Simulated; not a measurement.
# Run report: Hf8HO17, geometry relaxation (part 1 of 5)

- system: Hf8HO17 (slab, 26 atoms in the cell)
- method: DFT PBE+D3(BJ), scalar-relativistic, plane waves, PAW, spin-polarised

The structure derives from an entry of the Crystallography Open Database. The input holds or restrains some coordinates. It belongs to a series of runs on one base structure; here: 1 OH a cell, anchor, over a top O site.

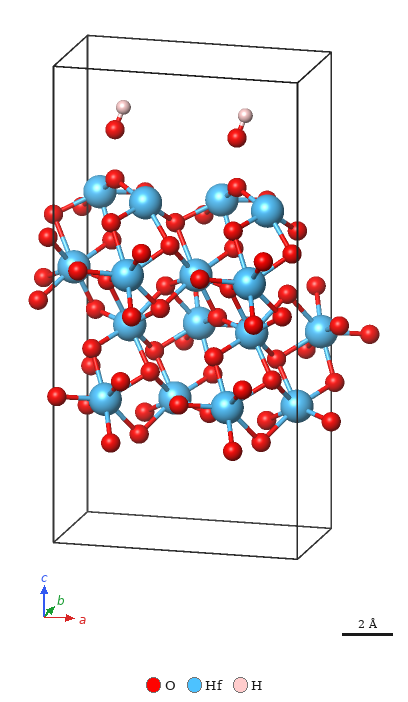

Fig. 1: The input geometry (ball-and-stick view of the 2 × 1 repeat of the cell, with the vacuum cut short, seen slightly off an axis; bonded neighbours outside the cell are drawn too). An atom can appear more than once, as a periodic image.

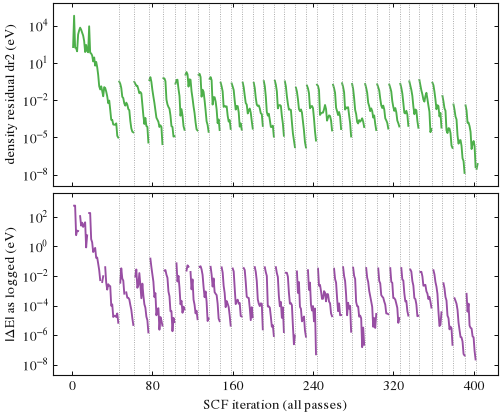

Fig. 2: Convergence of the self-consistent field: density residual dr2 and size of the energy change against the SCF iteration. The dotted lines part the SCF passes of the relaxation: geometry steps, rejected trials and re-solves on a re-selected basis. The 33 passes take 2 to 46 iterations each, 404 in all.

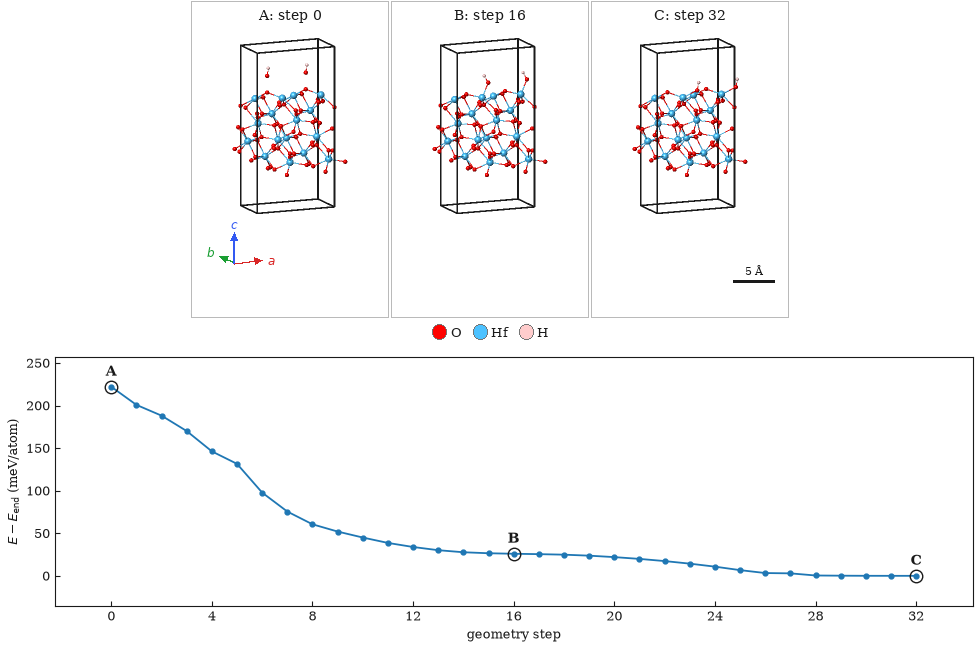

Fig. 3: Frames of the restrained relaxation (ball-and-stick view of the 2 × 1 repeat of the cell, with the vacuum cut short (origin shifted), with bonded neighbours outside it, seen slightly off an axis) above the curves, on which the letters mark them (the first geometry is step 0 here and step 1 in the log).

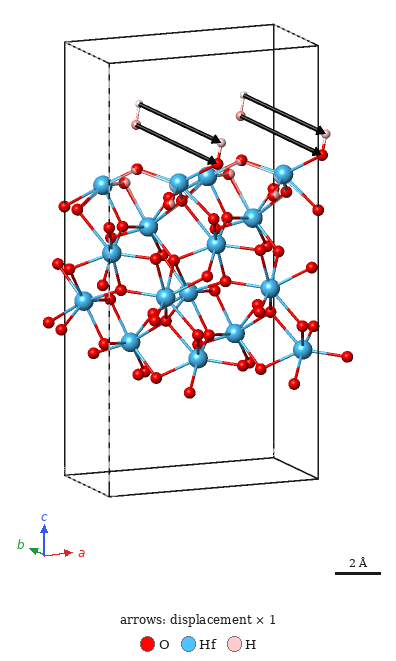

Fig. 4: Start (faint) and end (solid) with the displacements as black arrows, at true length (ball-and-stick view of the 2 × 1 repeat of the cell, with the vacuum cut short (origin shifted), with bonded neighbours outside it, seen slightly off an axis). The largest move is that of H26, 4.22 Å. By element the largest moves are H 4.22 Å, O 4.16 Å, Hf 0.11 Å. The cell stays as it was. Distances before and after: Hf22–O25 6.363 → 2.236 Å, Hf23–O25 3.288 → 2.184 Å, Hf16–O20 2.469 → 2.524 Å, Hf17–O20 2.259 → 2.293 Å. New near contacts form: Hf22–O25 (6.36 → 2.24 Å), Hf23–O25 (3.29 → 2.18 Å). Among the angles that change: O19–Hf23–O24 157.9° → 152.7°, Hf22–O19–Hf23 110.5° → 105.4°, O20–Hf23–O21 130.8° → 126.5°. After 32 geometry steps the energy has fallen by 222 meV per atom. The largest force component left free by the constraints goes from 3.4 to 0.04 eV/Å. (Atoms are counted from 1 in the order of the input.)

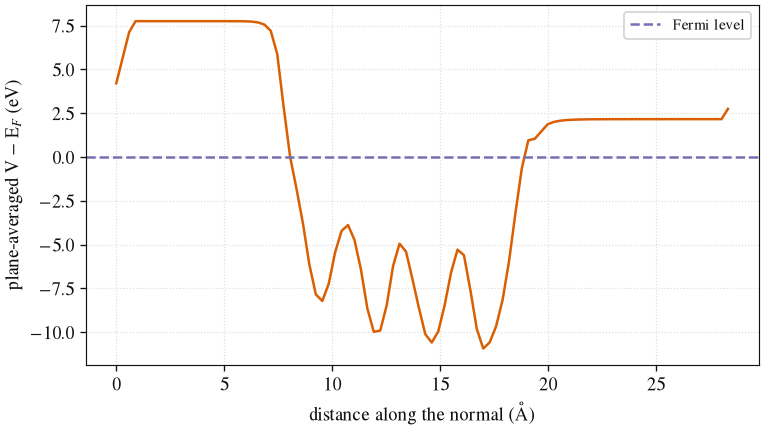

Fig. 5: Plane average of the electrostatic potential energy of an electron across the cell, from the Fermi level. The vacuum level lies 2.16 eV above the Fermi level on the upper side and 7.75 eV on the lower.

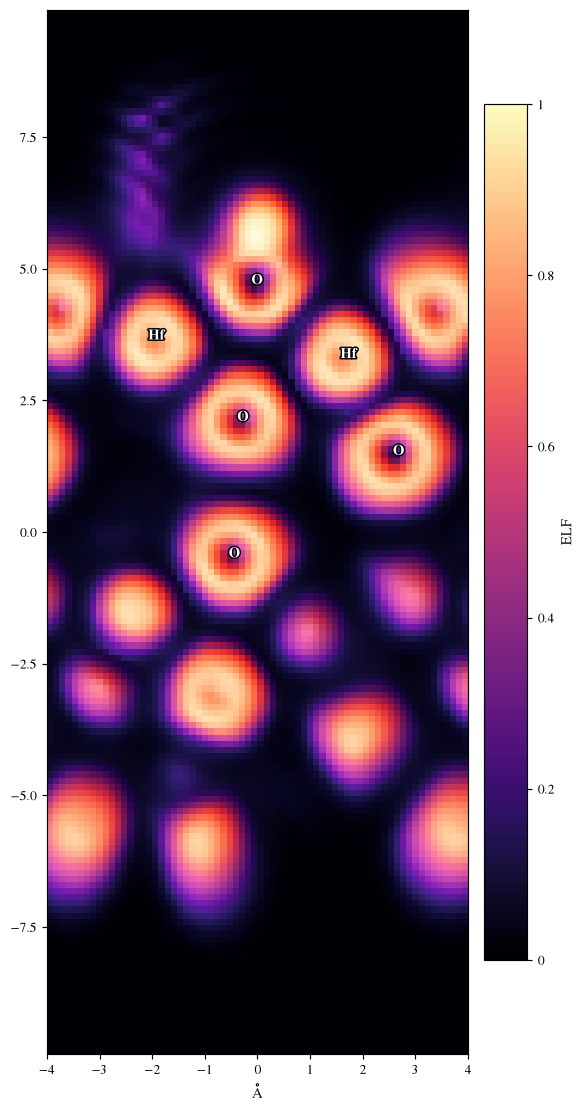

Fig. 6: Electron localisation function on the (110) plane of the calculation cell, a cut from vacuum to vacuum. Atoms in the plane: O and Hf. Hf–O (2.07 Å): the ELF peaks at about 0.85 in the valence shell of O, 0.6 Å from its nucleus, and drops to about 0.20 between the two atoms (no shared pair; the contact is polar). Hf–O (2.18 Å): the ELF peaks at about 0.85 in the valence shell of O, 0.6 Å from its nucleus, and drops to about 0.15 between the two atoms (a polar contact without a shared pair, in a metal). Hf–O (2.24 Å): the ELF peaks at about 0.85 in the valence shell of O, 0.6 Å from its nucleus, and drops to about 0.15 between the two atoms (no shared pair; the contact is polar). The strong features right at Hf lie inside the PAW spheres (semicore, d or f shells) and say nothing about bonding. In a PAW calculation such maps are meaningful between the atoms, not at the nuclei.

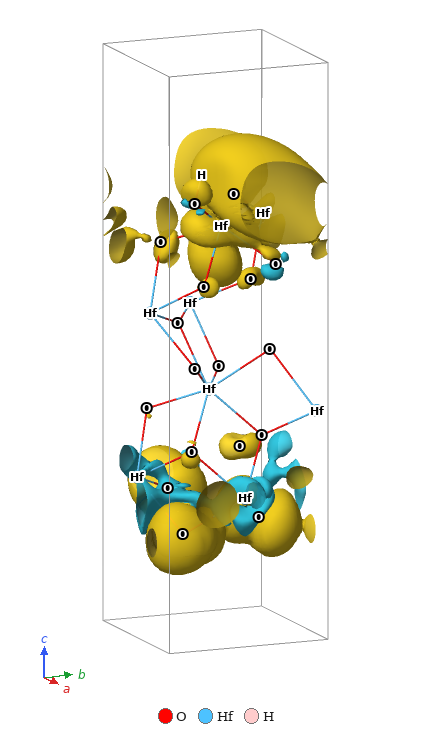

Fig. 7: Isosurfaces of the spin density (up minus down) at +0.004 (yellow) and −0.004 e/Å³ (cyan), seen slightly off an axis. Sticks mark near contacts. The cell of the calculation (26 atoms) carries 2.0 μB net.

The input that produced these results follows, with the program's output.

## Input file
```yaml
crystal:
  lattice:
    - [5.126095951, 0.0, 0.0]
    - [0.0, 5.2021810339, 0.0]
    - [0.0, 0.0, 28.6272087125]
  atoms:
    - { symbol: O, position: [0.6347922139, 0.2419181659, 0.2794544197] }
    - { symbol: O, position: [0.5361300045, 0.7580818341, 0.2870708692] }
    - { symbol: O, position: [0.1832406025, 0.3358219387, 0.3121677717] }
    - { symbol: Hf, position: [0.8445046138, 0.5424419743, 0.321321772] }
    - { symbol: Hf, position: [0.4118787139, 0.0424419743, 0.336599635] }
    - { symbol: O, position: [0.0731427251, 0.8358219387, 0.3457536351] }
    - { symbol: O, position: [0.7202533231, 0.2580818341, 0.3708505378] }
    - { symbol: O, position: [0.6215911137, 0.7419181659, 0.3784669871] }
    - { symbol: O, position: [0.2687017117, 0.1641780613, 0.4035638898] }
    - { symbol: Hf, position: [0.929965723, 0.9575580257, 0.4127178899] }
    - { symbol: Hf, position: [0.4973398231, 0.4575580257, 0.4279957529] }
    - { symbol: O, position: [0.1586038343, 0.6641780613, 0.4371497532] }
    - { symbol: O, position: [0.8059420475, 0.2460642658, 0.4649325277] }
    - { symbol: O, position: [0.7067388764, 0.7615638145, 0.4735078487] }
    - { symbol: O, position: [0.3491442613, 0.3320972083, 0.4966823843] }
    - { symbol: Hf, position: [0.0175366314, 0.5413107222, 0.5029405864] }
    - { symbol: Hf, position: [0.5904576601, 0.0520258638, 0.5194602142] }
    - { symbol: O, position: [0.2455560568, 0.8350206696, 0.5316323741] }
    - { symbol: O, position: [0.8783699597, 0.2748948508, 0.556425136] }
    - { symbol: O, position: [0.7865196321, 0.7638673486, 0.5669182136] }
    - { symbol: O, position: [0.4223968141, 0.1807706014, 0.5885603247] }
    - { symbol: Hf, position: [0.1146506409, 0.9534605005, 0.5953465552] }
    - { symbol: Hf, position: [0.6193644076, 0.485390975, 0.6064802779] }
    - { symbol: O, position: [0.3129574154, 0.6861994464, 0.6282552101] }
    - { symbol: O, position: [0.3129574154, 0.6861994464, 0.7005640412], spin: 1.0 }
    - { symbol: H, position: [0.3661566933, 0.7424508143, 0.7313040274] }
basis:
  ecutwfc: 420
kpoints:
  mp_grid: { grid: [3, 3, 1] }
hamiltonian:
  xc: pbe
  dispersion: d3bj
scf:
  occupations: { method: gaussian, width: 0.05 }
output:
  forces: true
  eigenvalues: true
  populations: true
  write_density: true
  write_potential: true
  elf: true
  volumetric_format: npy
magnetization:
  spin_polarized: true
relax:
  adjacent_minimum: "off"
  f_tol: 0.04
  max_steps: 100
  constraints: [{ sites: [0, 1, 2, 3, 4, 5, 6, 7, 8, 9, 10, 11] }]
efield:
  axis: 3
  dipole_correction: true
  ramp_width: 0.04
```

Run as:
```bash
dft run input.yaml --threads 8 --pin off --max-ram 20480MiB --backend cpu --events-out ev --progress --plain --runs-dir out
```

## Log
```
Engine: dft, x86_64-unknown-linux-gnu
Pseudopotentials: kind: paw
Pseudopotential: O, paw, valence charge 6, recommended cutoff 420 eV (normal), O.paw
Pseudopotential: Hf, paw, valence charge 26, recommended cutoff 420 eV (normal), Hf.paw
Pseudopotential: H, paw, valence charge 1, recommended cutoff 420 eV (normal), H.paw
Functional definition: PBE
  parameter kappa = 0.804
  parameter beta = 0.06672455060314922
  exchange = pbe_x(kappa = kappa, mu = beta*pi^2/3)
  correlation = pbe_c(beta = beta)
Crystal: 26 atoms, lattice volume = 763.398 Å³
Basis set: ecut = 420 eV, 14995 PW (Γ), exchange–correlation on 72×72×384 points (8 copies of the dense FFT grid, shifted against one another)
Bands: 188, of which v1, the nominal top of the filled ones, is band 156 counted from 1 (155 counted from 0)
Symmetry: 1 space group operations
k-points: 5 of 9 (time reversal used)
Non-local potential: O, projectors of the file, l = 0: 2, l = 1: 2, l = 2: 1
Non-local potential: Hf, projectors of the file, l = 0: 3, l = 1: 2, l = 2: 2, l = 3: 3
Non-local potential: H, projectors of the file, l = 0: 2, l = 1: 1
PAW form: soft (Blöchl's): semilocal exchange-correlation on the pseudo side does not see the compensation charge
PAW one-centre angular grid: O, 110 points (default); XC on 64 Gauss nodes
PAW one-centre angular grid: Hf, 590 points (default); XC on 64 Gauss nodes
PAW one-centre angular grid: H, 110 points (default); XC on 64 Gauss nodes
Initial density: superposition of atomic densities (neutral atoms: chi_scale 0, normalization atom)
Starting moments: Σ|m| = 1 μB on 1 of 26 sites
Initial wavefunctions: pseudopotential atomic-orbital guess
Functional: x = pbe(κ = 0.804, μ = 0.2195149727645171), c = pbe(β = 0.06672455060314922)
```

Timing: the PBE+D3(BJ) relaxation behind this (26 atoms in its input) took 22 min (wall time) on 8 threads of Intel Xeon Platinum 8259CL (Skylake/Cascade Lake), with a peak memory of 5.5 GiB. The host was shared with other jobs. The program was a development build.
